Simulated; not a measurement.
System: TlCrTe₂, space group P-3m1 (No. 164).

Starting cell:
```yaml
crystal:
  lattice:
    - [4.10983, 0.00000, 0.00000]
    - [-2.05492, 3.55922, 0.00000]
    - [0.00000, 0.00000, 7.94888]
  atoms:
    - { symbol: Cr, position: [0.00000, 0.00000, 0.50000] }
    - { symbol: Tl, position: [0.00000, 0.00000, 0.00000] }
    - { symbol: Te, position: [0.66667, 0.33333, 0.68330] }
    - { symbol: Te, position: [0.33333, 0.66667, 0.31670] }
```

Input of one of the runs behind the figure:
```
crystal:
  lattice:
    - [4.1098329924, 0.0, 0.0]
    - [-2.0549164962, 3.5592197767, 0.0]
    - [0.0, 0.0, 7.94888338]
  atoms:
    - { symbol: Cr, position: [0.0, 0.0, 0.5], spin: 3.0 }
    - { symbol: Tl, position: [0.0, 0.0, 0.0] }
    - { symbol: Te, position: [0.6666666667, 0.3333333333, 0.68330262] }
    - { symbol: Te, position: [0.3333333333, 0.6666666667, 0.31669738] }
basis:
  ecutwfc: 420
kpoints:
  mp_grid: { grid: [12, 12, 6] }
hamiltonian:
  xc: pbe
scf:
  occupations: { method: gaussian, width: 0.1 }
  lower_state_search: "off"
output:
  forces: true
  stress: true
  eigenvalues: true
  populations: true
magnetization:
  spin_polarized: true
relax:
  adjacent_minimum: "off"
  f_tol: 0.01
  max_steps: 60
  cell: { stress_tol: 0.05 }
```

Run as:
```bash
dft run input.yaml --threads 1 --pin off --max-ram 2560MiB --backend cpu --events-out ev --progress --plain --runs-dir out
```

Computed with an electronic-structure code: several magnetic starts of one crystal ranked with cell and atoms relaxed in each order, signs over the magnetic atoms (u up, d down), a propagation vector with a half doubling the cell with reversed moments; plane-wave DFT of a periodic cell. Level: PBE.

```
                setting        value
            cell charge          0 e
exact exchange fraction            0
             potentials  PAW default
            wave cutoff       420 eV
                 k mesh      12x12x6
        occupation rule     Gaussian
       occupation width       0.1 eV
```

The k mesh is that of the cell as given; doubled cells use half as many points along the doubled vectors; key: 1 = non-magnetic; 2 = ferromagnetic; 3 = antiferromagnetic doubled q=(0 0 1/2).

Describe the result: the energy above the lowest of each magnetic start.

Among these starts the lowest are no. 2 and no. 3, which are equal within what the calculation resolves; no. 1 is 278 meV/atom higher.

| magnetic start | energy above the lowest (meV/atom) | largest site moment (μB) | final order |
| --- | --- | --- | --- |
| no. 1 | 278 | 0.000 | non-magnetic |
| no. 2 | 0 | 3.093 | ferromagnetic |
| no. 3 | 0 | 3.101 | antiferromagnetic |

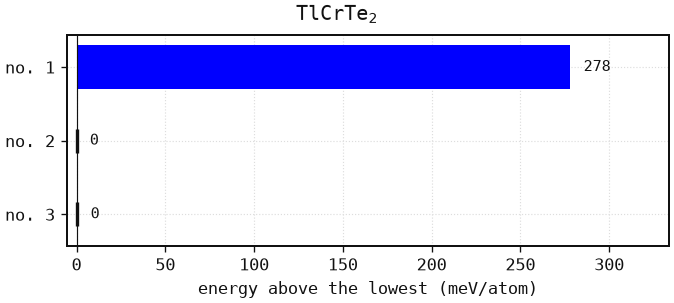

Run times: 3 timed runs behind this (PBE cell relaxation; inputs of 4 to 8 atoms) took 3.3 to 5 min of wall time each, on one thread of Arm Neoverse V2. The hosts were shared, and the program was a development build.
